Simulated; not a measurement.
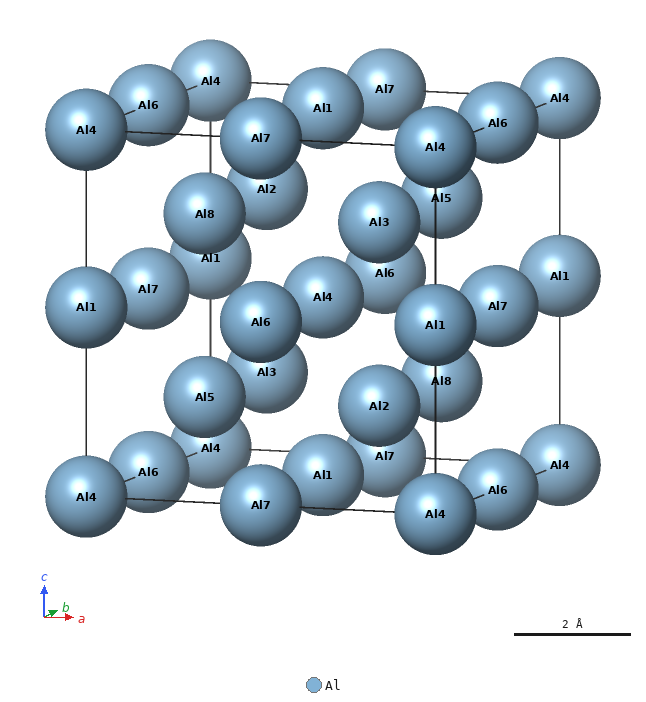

Figure 1. The input geometry of run 1 (spheres-only view of the cell 2 times as large as that of the calculation, set on its symmetry axes, seen slightly off an axis; atoms are numbered from 1 in the order of the input). An atom can appear more than once, as a periodic image.

# What a change does: single-point calculation on Al

System: Al (8 atoms in the cell).
Method of run 1: DFT PBEsol, scalar-relativistic, plane waves, PAW, no spin polarisation.

The structure derives from a Materials Project entry. Text and figures count atoms from 1; the logs count them from 0 in places.

## The input, run 1
```yaml
crystal:
  lattice:
    - [3.2128780077, -3.2128780077, -3.2128780077]
    - [-3.2128780077, 3.2128780077, -3.2128780077]
    - [3.2128780077, 3.2128780077, 3.2128780077]
  atoms:
    - { symbol: Al, position: [0.5155623711, 0.5155623711, 0.0] }
    - { symbol: Al, position: [0.5, 0.0, 0.0] }
    - { symbol: Al, position: [0.0, 0.5, 0.0] }
    - { symbol: Al, position: [0.0, 0.0, 0.0] }
    - { symbol: Al, position: [0.5, 0.5, 0.5] }
    - { symbol: Al, position: [0.5, 0.0, 0.5] }
    - { symbol: Al, position: [0.0, 0.5, 0.5] }
    - { symbol: Al, position: [0.0, 0.0, 0.5] }
basis:
  ecutwfc: 420
kpoints:
  mp_grid: { grid: [14, 14, 14] }
hamiltonian:
  xc: pbesol
scf:
  occupations: { method: gaussian, width: 0.15 }
output:
  forces: true
  stress: true
  eigenvalues: true
```

Launched with:
```bash
dft run input.yaml --threads 1 --pin off --max-ram 2560MiB --backend cpu --events-out ev --progress --plain --runs-dir out
```

Hardware: 1 thread of Arm Neoverse V1, 24 GiB of memory available, shared host.

## Output, shortened to warnings, some set-up lines, iterations and results (run 1)
```
Basis set: ecut = 420 eV, 2587 PW (Γ), exchange–correlation on 80×80×80 points (8 copies of the dense FFT grid, shifted against one another)
Symmetry: 8 space group operations
k-points: 244 of 2744 (time reversal used)
Initial density: superposition of atomic densities (neutral atoms: chi_scale 0, normalization atom), corrected by the library's trained network
[...]
SCF iter   1: F=—  HF=-4195.601154 eV  |F-HF|=—  |Δ(HF+E_count)|=         —  Δρ=5.15e-4  dr2=2.47e-4  ethr=1.77e-3  ⟨swp⟩=7.4  Hψ=29274  notcnv=0  defer=5
SCF iter   2: F=—  HF=-4195.601420 eV  |F-HF|=—  |Δ(HF+E_count)|=   2.66e-4  Δρ=3.09e-4  dr2=9.66e-5  ethr=1.03e-6  ⟨swp⟩=2.1  Hψ=9249  notcnv=0  defer=5
SCF iter   3: F=—  HF=-4195.601451 eV  |F-HF|=—  |Δ(HF+E_count)|=   3.02e-5  Δρ=2.20e-5  dr2=5.20e-7  ethr=4.03e-7  ⟨swp⟩=2.9  Hψ=7463  notcnv=0  defer=5
SCF iter   4: F=—  HF=-4195.601450 eV  |F-HF|=—  |Δ(HF+E_count)|=   6.06e-7  Δρ=1.08e-5  dr2=1.57e-7  ethr=2.17e-9  ⟨swp⟩=2.2  Hψ=7156  notcnv=0  defer=5
SCF iter   5: F=-4195.601450 eV  HF=-4195.601450 eV  |F-HF|=3.30e-9  |Δ(HF+E_count)|=   8.00e-8  Δρ=1.60e-6  dr2=4.36e-9  ethr=6.56e-10  ⟨swp⟩=2.0  Hψ=7360  notcnv=0  defer=5
SCF iter   6: F=-4195.601450 eV  HF=-4195.601450 eV  |F-HF|=1.20e-10  |Δ(HF+E_count)|=   2.52e-9  Δρ=3.26e-7  dr2=1.82e-10  ethr=1.82e-11  ⟨swp⟩=4.9  Hψ=19889  notcnv=0
SCF 1 converged in 6 iterations: F = -4195.601450 eV  dr2 = 1.82e-10
SCF converged after 6 iterations
Free energy (F): -4195.601450 eV
Harris-Foulkes:  -4195.601450 eV  (|F-HF|=1.20e-10)
Internal energy: -4195.563343 eV  (E = F + TS)
E sigma→0 (E₀):  -4195.582397 eV
Entropy (-TS):   -0.038106 eV (-4.763 meV/atom)
Fermi energy:    7.820801 eV
--- Per-component energies (eV) ---
  E_band       = 82.783970
  E_kinetic    = 181.510925
  E_local      = 77.393056  (includes V_loc(G=0)·N_el)
  E_nonlocal   = 84.363162
  E_hartree    = 0.597395
  E_xc         = -314.907433
  E_vxc        = -232.739929  (∫ρ·V_xc dr)
  E_paw        = -3637.638372  (= ΣΔE_a)
  E_vpaw       = -28.938029  (= ΣTr[D̂ρ^β])
  E_aug_tail   = -0.000019  (compensation charges beyond the density's cutoff)
  E_ewald      = -587.035169
  E_core_change = 0.153112  (= ΣΔE_core)
  E_smearing   = -0.038106  (= −TS)
  E_closure    = 0.000000  (closes the sum)
  Σ components = -4195.601450   (vs F -4195.601450, Δ=0.00e0)
--- Forces (eV/Å), atoms counted from 1 ---
  atom   1  Al    -0.00000000     0.00000000     0.42446176
  atom   2  Al    -0.13959862     0.13959862    -0.09692603
  atom   3  Al     0.13959862    -0.13959862    -0.09692603
  atom   4  Al     0.00000000     0.00000000    -0.01720243
  atom   5  Al    -0.13959862    -0.13959862    -0.09692603
  atom   6  Al    -0.00000000     0.00000000    -0.00977759
  atom   7  Al    -0.00000000     0.00000000    -0.00977759
  atom   8  Al     0.13959862     0.13959862    -0.09692603
  max |Σ_I F_I| component: 5.19e-8 eV/Å
--- Stress (GPa, compression-positive) ---
        0.065011      -0.000000       0.000000
       -0.000000       0.065011       0.000000
        0.000000      -0.000000      -0.014130
  P = ⅓ Tr σ = 0.0386 GPa (0.386 kbar)
```

Run 2 used a changed input.

## The two runs side by side

```csv
quantity,run 1,run 2
outcome,converged,converged
free energy per atom (eV),−524.4502,−524.4519
"energy per atom, smearing taken to zero (eV)",−524.4478,−524.4495
gap on the mesh (eV),0.00,0.00
pressure (GPa),0.04,−0.02
largest force (eV/Å),0.424,0.254
SCF iterations,6,6
irreducible k-points,244,244
plane waves at Γ,2587,2587
wall time (shared host),48 s,48 s
```

Which change of the input explains these differences?

The change (lines with − go, lines with + come):
```diff
-    - { symbol: Al, position: [0.5155623711, 0.5155623711, 0.0] }
+    - { symbol: Al, position: [0.5093374227, 0.5093374227, 0.0] }
```

With the same functional and potentials, run 2 lies 1.7 meV per atom lower. The largest force goes from 0.424 to 0.254 eV/Å. The number of SCF iterations is the same.

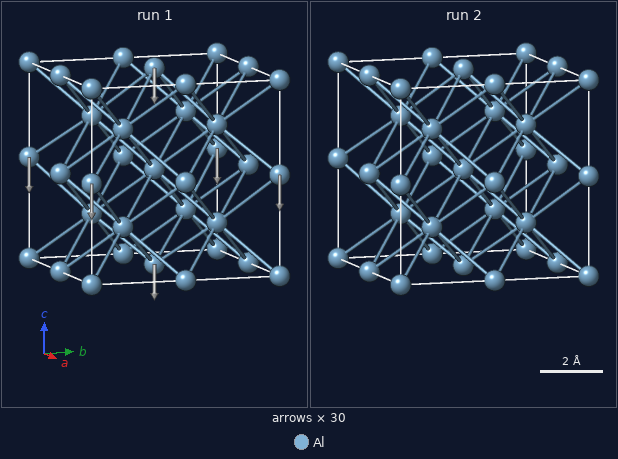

Figure 2. The two input geometries at one scale (ball-and-stick view of the cell 2 times as large as that of the calculation, set on its symmetry axes, seen slightly off an axis). The white arrows on the first give the shifts of the atoms relative to the cell, magnified 30 times. An Al atom moves most: 0.040 Å. The cell doesn't change. Among the contacts that change: Al–Al 2.841 → 2.818 Å, Al–Al 2.726 → 2.748 Å.

## Output, shortened to warnings, some set-up lines, iterations and results (run 2)
```
Basis set: ecut = 420 eV, 2587 PW (Γ), exchange–correlation on 80×80×80 points (8 copies of the dense FFT grid, shifted against one another)
Symmetry: 8 space group operations
k-points: 244 of 2744 (time reversal used)
Initial density: superposition of atomic densities (neutral atoms: chi_scale 0, normalization atom), corrected by the library's trained network
[...]
SCF iter   1: F=—  HF=-4195.614730 eV  |F-HF|=—  |Δ(HF+E_count)|=         —  Δρ=4.89e-4  dr2=1.79e-4  ethr=1.77e-3  ⟨swp⟩=7.4  Hψ=29281  notcnv=0  defer=1
SCF iter   2: F=—  HF=-4195.614992 eV  |F-HF|=—  |Δ(HF+E_count)|=   2.62e-4  Δρ=2.93e-4  dr2=7.72e-5  ethr=7.45e-7  ⟨swp⟩=2.1  Hψ=9461  notcnv=0  defer=6
SCF iter   3: F=—  HF=-4195.615027 eV  |F-HF|=—  |Δ(HF+E_count)|=   3.48e-5  Δρ=1.97e-5  dr2=3.60e-7  ethr=3.21e-7  ⟨swp⟩=2.8  Hψ=7263  notcnv=0  defer=6
SCF iter   4: F=—  HF=-4195.615027 eV  |F-HF|=—  |Δ(HF+E_count)|=   5.56e-7  Δρ=1.11e-5  dr2=1.72e-7  ethr=1.50e-9  ⟨swp⟩=2.6  Hψ=7352  notcnv=0  defer=6
SCF iter   5: F=-4195.615027 eV  HF=-4195.615027 eV  |F-HF|=4.78e-9  |Δ(HF+E_count)|=   9.58e-8  Δρ=1.99e-6  dr2=6.38e-9  ethr=7.15e-10  ⟨swp⟩=2.0  Hψ=7326  notcnv=0  defer=6
SCF iter   6: F=-4195.615027 eV  HF=-4195.615027 eV  |F-HF|=1.68e-10  |Δ(HF+E_count)|=   3.97e-9  Δρ=4.08e-7  dr2=2.60e-10  ethr=2.66e-11  ⟨swp⟩=4.8  Hψ=19818  notcnv=0
SCF 1 converged in 6 iterations: F = -4195.615027 eV  dr2 = 2.60e-10
SCF converged after 6 iterations
Free energy (F): -4195.615027 eV
Harris-Foulkes:  -4195.615027 eV  (|F-HF|=1.68e-10)
Internal energy: -4195.576960 eV  (E = F + TS)
E sigma→0 (E₀):  -4195.595993 eV
Entropy (-TS):   -0.038067 eV (-4.758 meV/atom)
Fermi energy:    7.821672 eV
--- Per-component energies (eV) ---
  E_band       = 82.810545
  E_kinetic    = 181.468725
  E_local      = 77.564750  (includes V_loc(G=0)·N_el)
  E_nonlocal   = 84.340330
  E_hartree    = 0.544497
  E_xc         = -314.894635
  E_vxc        = -232.724594  (∫ρ·V_xc dr)
  E_paw        = -3637.626989  (= ΣΔE_a)
  E_vpaw       = -28.927663  (= ΣTr[D̂ρ^β])
  E_aug_tail   = -0.000019  (compensation charges beyond the density's cutoff)
  E_ewald      = -587.126732
  E_core_change = 0.153112  (= ΣΔE_core)
  E_smearing   = -0.038067  (= −TS)
  E_closure    = 0.000000  (closes the sum)
  Σ components = -4195.615027   (vs F -4195.615027, Δ=0.00e0)
--- Forces (eV/Å), atoms counted from 1 ---
  atom   1  Al     0.00000000     0.00000000     0.25444586
  atom   2  Al    -0.08365003     0.08365003    -0.05828221
  atom   3  Al     0.08365003    -0.08365003    -0.05828221
  atom   4  Al     0.00000000     0.00000000    -0.00959155
  atom   5  Al    -0.08365003    -0.08365003    -0.05828221
  atom   6  Al     0.00000000    -0.00000000    -0.00586273
  atom   7  Al    -0.00000000    -0.00000000    -0.00586273
  atom   8  Al     0.08365003     0.08365003    -0.05828221
  max |Σ_I F_I| component: 3.86e-9 eV/Å
--- Stress (GPa, compression-positive) ---
       -0.007551       0.000000       0.000000
        0.000000      -0.007551       0.000000
        0.000000       0.000000      -0.036176
  P = ⅓ Tr σ = -0.0171 GPa (-0.171 kbar)
```
